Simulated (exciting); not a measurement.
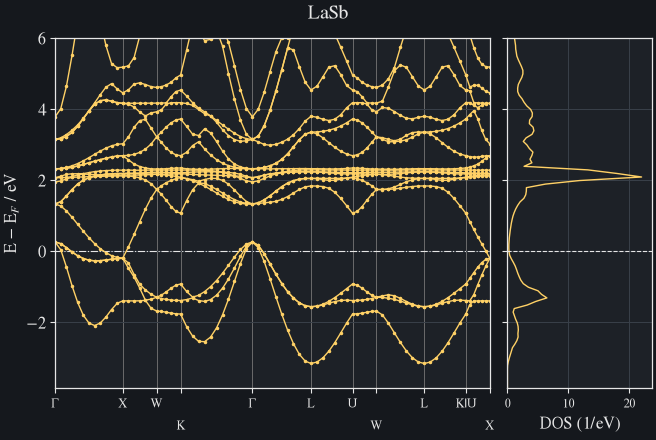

Band structure and density of states. Energies are counted from the Fermi level.

Calculation on rocksalt LaSb, space group Fm-3m (No. 225), 2 atoms in the primitive cell; cubic a = 6.490 Å.

exciting sodium; LDA, all-electron LAPW+lo, shipped species files, valence relativity iora*, no spin polarisation, no spin-orbit coupling, 7×7×7 k mesh, Fermi-Dirac smearing of 0.05 eV.

> Metal, semiconductor or insulator?

A metal: 4 bands cross the Fermi level along this path.

> On which lines of the path do bands cross the Fermi level?

Bands cross the Fermi level on Γ–X, X–W, K–Γ, Γ–L and U–X, and not on W–K, L–U, U–W, W–L and L–K.

Spin-orbit coupling is left out, which matters for La and Sb. Bands are joined in order of energy, so crossings between the computed points show as kinks or gaps.

Run time: the LDA band structure behind this (2 atoms in its input) took 2.5 min on one thread of Arm Neoverse V2. Command: `OMP_NUM_THREADS=1 exciting_smp`. The host was shared, so the time is rough.
